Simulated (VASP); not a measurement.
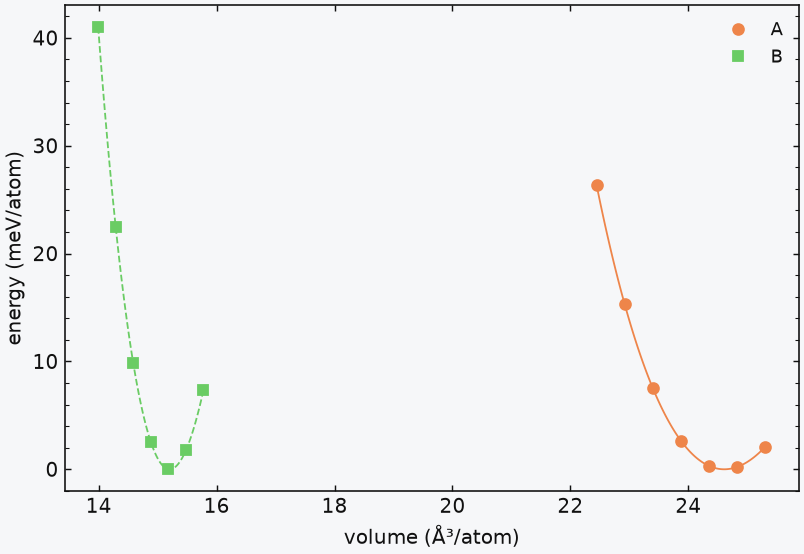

The figure compares two calculations of the energy against volume, each curve from its own zero. The first is for MgRh, space group Pm-3m (No. 221).

The cell holds 2 atoms.

Method: plane-wave DFT, no spin polarisation; energies at scaled volumes of the given cell, shape and fractions fixed, counted from the fit's minimum, third-order Birch-Murnaghan fit (VASP 6.6.1). Level: PBE.

- k mesh: 9×9×9
- occupations: Fermi–Dirac
- smearing width: 0.05 eV
- potentials: VASP PAW PBE potentials, recommended
- wave cutoff: 520 eV

In the second, Rh is replaced by Tl on all its sites, which gives MgTl in the same structure. The second calculation uses k mesh 7×7×7.

### Which of A and B is the second calculation, and what did the change do?

A. The equilibrium volume rises from 15.20 to 24.61 Å³/atom (+62 %) and the bulk modulus falls from 117 to 36 GPa (−69 %).

For MgTl, limits of the calculation: spin-orbit coupling left out, heavy elements.

V0 and the bulk modulus come from third-order Birch–Murnaghan fits.

Wall time of the runs with 2 atoms in the input: PBE single point (2 runs), 7.5 to 11 s each; PBE equation of state (13 runs), 8 to 88 s each. They ran on one MPI rank of Intel Xeon Platinum 8488C (Sapphire Rapids). The times give a sense of scale, and aren't a controlled comparison. The hosts were shared, so the times are rough.
